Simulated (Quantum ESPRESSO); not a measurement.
## Run report: NiTe, relaxation of cell and atoms (part 1 of 2)

NiTe (P6₃/mmc, 4 atoms in the cell), computed with Kohn-Sham DFT of a periodic cell, AM05, PseudoDojo 0.4.1 SR PBE standard, spin-polarised (Quantum ESPRESSO 7.5).

The structure derives from an entry of the Crystallography Open Database.

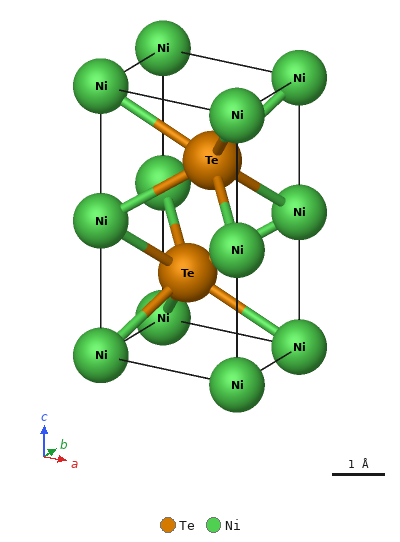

The structure (ball-and-stick view of the cell of the calculation, seen slightly off an axis). An atom can appear more than once, as a periodic image.

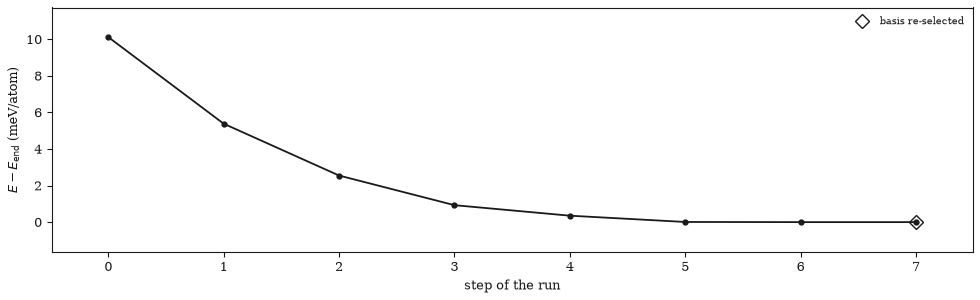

Progress of the relaxation, step by step (steps are counted from 0).

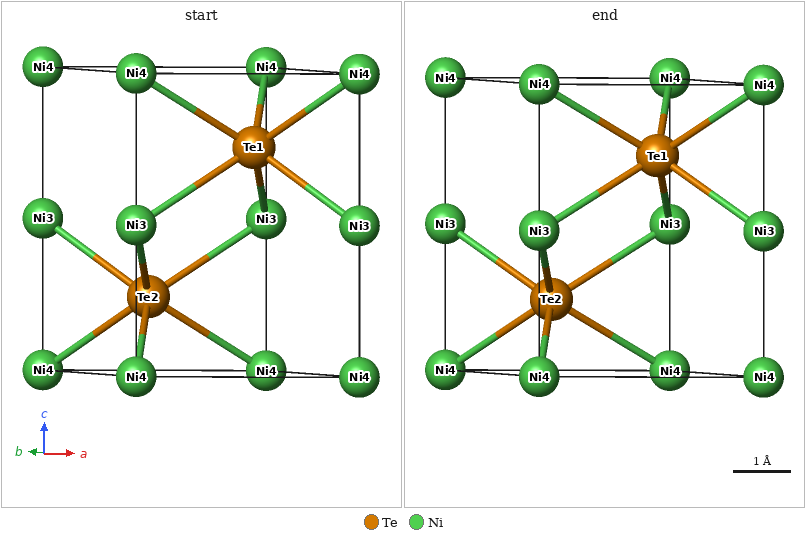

Before (left) and after (right) the relaxation, at one scale (ball-and-stick view of the cell of the calculation, seen at an oblique angle). No atom moves by more than 0.005 Å relative to the cell. The drawn cell changes as follows: a = b 3.957 → 3.977 Å (+0.5 %), c 5.354 → 5.162 Å (−3.6 %); the volume changes by −2.6 %. Distances before and after: Te1–Ni3 2.648 → 2.634 Å. Among the angles that change: Ni3–Te1–Ni4 60.7° → 58.7°. The space group stays P6_3/mmc (No. 194). Over 6 geometry steps the energy falls by 10.1 meV per atom. All forces vanish by symmetry, so only the cell relaxes. A last SCF at the same geometry on a re-selected plane-wave basis shifts the energy by next to nothing (0.0 meV per atom). (Atoms are counted from 1 in the order of the input.)

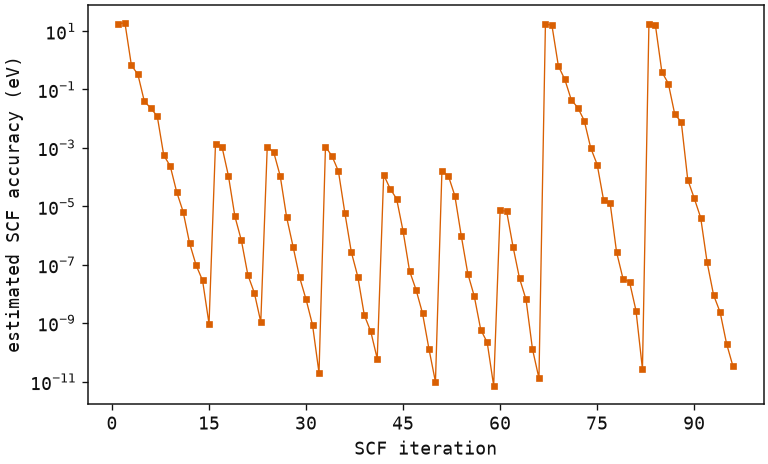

Convergence of the self-consistent field: estimated SCF accuracy against the iteration. The field takes 96 iterations in all.

The input that produced these results follows, with the program's output.

## The input
```
&CONTROL
  calculation = 'vc-relax'
  prefix = 'pwscf'
  outdir = './tmp'
  pseudo_dir = './pseudo'
  tprnfor = .true.
  tstress = .true.
  disk_io = 'low'
  nstep = 40
  forc_conv_thr = 0.0004
  etot_conv_thr = 1d-05
/
&SYSTEM
  ibrav = 0
  nat = 4
  ntyp = 2
  ecutwfc = 98
  nbnd = 48
  input_dft = 'XC-000I-000I-120L-135L-000I-000I'
  occupations = 'smearing'
  smearing = 'fd'
  degauss = 0.00367493
  nspin = 2
  starting_magnetization(1) = 0
  starting_magnetization(2) = 0.0556
/
&ELECTRONS
  conv_thr = 8d-10
  electron_maxstep = 120
  mixing_beta = 0.3
/
&IONS
  ion_dynamics = 'bfgs'
/
&CELL
  cell_dynamics = 'bfgs'
  press = 0
  press_conv_thr = 0.3
/
ATOMIC_SPECIES
Te   127.6000 Te.upf
Ni    58.6934 Ni.upf
CELL_PARAMETERS angstrom
   3.9570000000    0.0000000000    0.0000000000
  -1.9785000000    3.4268625228    0.0000000000
   0.0000000000    0.0000000000    5.3540000000
ATOMIC_POSITIONS angstrom
Te     1.9785000002    1.1422875075    4.0155000000
Te    -0.0000000002    2.2845750153    1.3385000000
Ni     0.0000000000    0.0000000000    2.6770000000
Ni     0.0000000000    0.0000000000    0.0000000000
K_POINTS automatic
4 4 3 0 0 0
```

Launch command:
```bash
OMP_NUM_THREADS=1 pw.x -in pw.in > pw.out
```

## Output
```
This program is part of the open-source Quantum ESPRESSO suite
     for quantum simulation of materials; please cite
         "P. Giannozzi et al., J. Phys.:Condens. Matter 21 395502 (2009);
         "P. Giannozzi et al., J. Phys.:Condens. Matter 29 465901 (2017);
         "P. Giannozzi et al., J. Chem. Phys. 152 154105 (2020);
          URL
     in publications or presentations arising from this work. More details at

     IMPORTANT: XC functional enforced from input :
     Exchange-correlation= XC-000I-000I-120L-135L-000I-000I
                           (   0   0 120 135   0   0   0)
     Any further DFT definition will be discarded
     Please, verify this is what you really want

     Message from routine setup:
     using ibrav=0 with symmetry is DISCOURAGED, use correct ibrav instead

     G-vector sticks info
     --------------------
     sticks:   dense  smooth     PW     G-vecs:    dense   smooth      PW
     Sum        1507    1507    421                64221    64221    9333

     Using Slab Decomposition

     bravais-lattice index     =            0
     lattice parameter (alat)  =       7.4776  a.u.
     unit-cell volume          =     489.9341 (a.u.)^3
     number of atoms/cell      =            4
     number of atomic types    =            2
     number of electrons       =        68.00
     number of Kohn-Sham states=           48
     kinetic-energy cutoff     =      98.0000  Ry
     charge density cutoff     =     392.0000  Ry
     scf convergence threshold =      8.0E-10
     mixing beta               =       0.3000
     number of iterations used =            8  plain     mixing
     energy convergence thresh.=      1.0E-05
     force convergence thresh. =      4.0E-04
     press convergence thresh. =      3.0E-01
     Exchange-correlation= XC-000I-000I-120L-135L-000I-000I
                           (   0   0 120 135   0   0   0)
     nstep                     =           40

     celldm(1)=   7.477646  celldm(2)=   0.000000  celldm(3)=   0.000000
     celldm(4)=   0.000000  celldm(5)=   0.000000  celldm(6)=   0.000000

     crystal axes: (cart. coord. in units of alat)
               a(1) = (   1.000000   0.000000   0.000000 )
               a(2) = (  -0.500000   0.866025   0.000000 )
               a(3) = (   0.000000   0.000000   1.353045 )

     reciprocal axes: (cart. coord. in units 2 pi/alat)
               b(1) = (  1.000000  0.577350 -0.000000 )
               b(2) = (  0.000000  1.154701  0.000000 )
               b(3) = (  0.000000 -0.000000  0.739074 )

     PseudoPot. # 1 for Te read from file:
     Te.upf
     Pseudo is Norm-conserving + core correction, Zval = 16.0
     Generated using ONCVPSP code by D. R. Hamann
     Using radial grid of 1294 points,  6 beta functions with:
                l(1) =   0
                l(2) =   0
                l(3) =   1
                l(4) =   1
                l(5) =   2
                l(6) =   2

     PseudoPot. # 2 for Ni read from file:
     Ni.upf
     Pseudo is Norm-conserving + core correction, Zval = 18.0
     Generated using ONCVPSP code by D. R. Hamann
     Using radial grid of 1372 points,  6 beta functions with:
                l(1) =   0
                l(2) =   0
                l(3) =   1
                l(4) =   1
                l(5) =   2
                l(6) =   2

     atomic species   valence    mass     pseudopotential
     Te               16.00   127.60000     Te( 1.00)
     Ni               18.00    58.69340     Ni( 1.00)

     Starting magnetic structure
     atomic species   magnetization
     Te              0.000
     Ni              0.056

     24 Sym. Ops., with inversion, found (12 have fractional translation)

   Cartesian axes

     site n.     atom                  positions (alat units)
         1        Te     tau(   1) = (   0.5000000   0.2886751   1.0147839  )
         2        Te     tau(   2) = (  -0.0000000   0.5773503   0.3382613  )
         3        Ni     tau(   3) = (   0.0000000   0.0000000   0.6765226  )
         4        Ni     tau(   4) = (   0.0000000   0.0000000   0.0000000  )

     number of k points=     8  Fermi-Dirac smearing, width (Ry)=  0.0037
                       cart. coord. in units 2pi/alat
        k(    1) = (   0.0000000   0.0000000   0.0000000), wk =   0.0208333
        k(    2) = (   0.0000000   0.0000000   0.2463579), wk =   0.0416667
        k(    3) = (   0.0000000   0.2886751   0.0000000), wk =   0.1250000
        k(    4) = (   0.0000000   0.2886751   0.2463579), wk =   0.2500000
        k(    5) = (   0.0000000  -0.5773503   0.0000000), wk =   0.0625000
        k(    6) = (   0.0000000  -0.5773503   0.2463579), wk =   0.1250000
        k(    7) = (   0.2500000   0.4330127   0.0000000), wk =   0.1250000
        k(    8) = (   0.2500000   0.4330127   0.2463579), wk =   0.2500000

     Dense  grid:    64221 G-vectors     FFT dimensions: (  48,  48,  64)

     WARNING: libxc functional with ID  120 depends
      on external parameters: check the user_guide of
      QE if you need to modify them or to check their
      default values.

     WARNING: libxc functional with ID  135 depends
      on external parameters: check the user_guide of
      QE if you need to modify them or to check their
      default values.
     Generating pointlists ...
     new r_m :   0.2760 (alat units)  2.0640 (a.u.) for type    1
     new r_m :   0.2760 (alat units)  2.0640 (a.u.) for type    2

     Initial potential from superposition of free atoms

     starting charge      67.9991, renormalised to      68.0000
     Starting wfcs are   38 randomized atomic wfcs +   10 random wfcs

     Self-consistent Calculation

     iteration #  1     ecut=    98.00 Ry     beta= 0.30
     Davidson diagonalization with overlap
     ethr =  1.00E-02,  avg # of iterations =  5.4

     total energy              =   -1087.77471256 Ry
     estimated scf accuracy    <       1.31376896 Ry

     total magnetization       =     0.31 Bohr mag/cell
     absolute magnetization    =     0.39 Bohr mag/cell

     iteration #  2     ecut=    98.00 Ry     beta= 0.30
     Davidson diagonalization with overlap
     ethr =  1.93E-03,  avg # of iterations =  2.1

     total energy              =   -1087.98669620 Ry
     estimated scf accuracy    <       1.38914358 Ry

     total magnetization       =     0.99 Bohr mag/cell
     absolute magnetization    =     1.01 Bohr mag/cell

     iteration #  3     ecut=    98.00 Ry     beta= 0.30
     Davidson diagonalization with overlap
     ethr =  1.93E-03,  avg # of iterations =  1.3

     total energy              =   -1088.15579489 Ry
     estimated scf accuracy    <       0.04953720 Ry

     total magnetization       =     0.35 Bohr mag/cell
     absolute magnetization    =     0.48 Bohr mag/cell

     iteration #  4     ecut=    98.00 Ry     beta= 0.30
     Davidson diagonalization with overlap
     ethr =  7.28E-05,  avg # of iterations =  3.6

     total energy              =   -1088.16597887 Ry
     estimated scf accuracy    <       0.02455784 Ry

     total magnetization       =     0.28 Bohr mag/cell
     absolute magnetization    =     0.34 Bohr mag/cell

     iteration #  5     ecut=    98.00 Ry     beta= 0.30
     Davidson diagonalization with overlap
     ethr =  3.61E-05,  avg # of iterations =  1.6

     total energy              =   -1088.16968204 Ry
     estimated scf accuracy    <       0.00285539 Ry

     total magnetization       =     0.26 Bohr mag/cell
     absolute magnetization    =     0.32 Bohr mag/cell

     iteration #  6     ecut=    98.00 Ry     beta= 0.30
     Davidson diagonalization with overlap
     ethr =  4.20E-06,  avg # of iterations =  2.4

     total energy              =   -1088.17044962 Ry
     estimated scf accuracy    <       0.00171090 Ry

     total magnetization       =     0.16 Bohr mag/cell
     absolute magnetization    =     0.18 Bohr mag/cell

     iteration #  7     ecut=    98.00 Ry     beta= 0.30
     Davidson diagonalization with overlap
     ethr =  2.52E-06,  avg # of iterations =  1.0

     total energy              =   -1088.17037044 Ry
     estimated scf accuracy    <       0.00088284 Ry

     total magnetization       =     0.14 Bohr mag/cell
     absolute magnetization    =     0.16 Bohr mag/cell

     iteration #  8     ecut=    98.00 Ry     beta= 0.30
     Davidson diagonalization with overlap
     ethr =  1.30E-06,  avg # of iterations =  4.1

     total energy              =   -1088.17058292 Ry
     estimated scf accuracy    <       0.00004152 Ry

     total magnetization       =     0.07 Bohr mag/cell
     absolute magnetization    =     0.08 Bohr mag/cell

     iteration #  9     ecut=    98.00 Ry     beta= 0.30
     Davidson diagonalization with overlap
     ethr =  6.11E-08,  avg # of iterations =  1.9

     total energy              =   -1088.17059735 Ry
     estimated scf accuracy    <       0.00001763 Ry

     total magnetization       =     0.03 Bohr mag/cell
     absolute magnetization    =     0.04 Bohr mag/cell

     iteration # 10     ecut=    98.00 Ry     beta= 0.30
     Davidson diagonalization with overlap
     ethr =  2.59E-08,  avg # of iterations =  2.1

     total energy              =   -1088.17062147 Ry
     estimated scf accuracy    <       0.00000226 Ry

     total magnetization       =    -0.00 Bohr mag/cell
     absolute magnetization    =     0.01 Bohr mag/cell

[... 76 further cycles ...]
     iteration #  5     ecut=    98.00 Ry     beta= 0.30
     Davidson diagonalization with overlap
     ethr =  1.69E-05,  avg # of iterations =  1.2

     total energy              =   -1088.17334170 Ry
     estimated scf accuracy    <       0.00103741 Ry

     total magnetization       =     0.00 Bohr mag/cell
     absolute magnetization    =     0.00 Bohr mag/cell

     iteration #  6     ecut=    98.00 Ry     beta= 0.30
     Davidson diagonalization with overlap
     ethr =  1.53E-06,  avg # of iterations =  2.9

     total energy              =   -1088.17351179 Ry
     estimated scf accuracy    <       0.00057295 Ry

     total magnetization       =     0.00 Bohr mag/cell
     absolute magnetization    =     0.00 Bohr mag/cell

     iteration #  7     ecut=    98.00 Ry     beta= 0.30
     Davidson diagonalization with overlap
     ethr =  8.43E-07,  avg # of iterations =  1.1

     total energy              =   -1088.17356824 Ry
     estimated scf accuracy    <       0.00000604 Ry

     total magnetization       =     0.00 Bohr mag/cell
     absolute magnetization    =     0.00 Bohr mag/cell

     iteration #  8     ecut=    98.00 Ry     beta= 0.30
     Davidson diagonalization with overlap
     ethr =  8.88E-09,  avg # of iterations =  2.4
```

Time and hardware: the AM05 cell relaxation behind this (4 atoms in its input) needed 7.8 min on one thread of Intel Xeon Platinum 8581C (Emerald Rapids). The host was shared, so the time is rough.
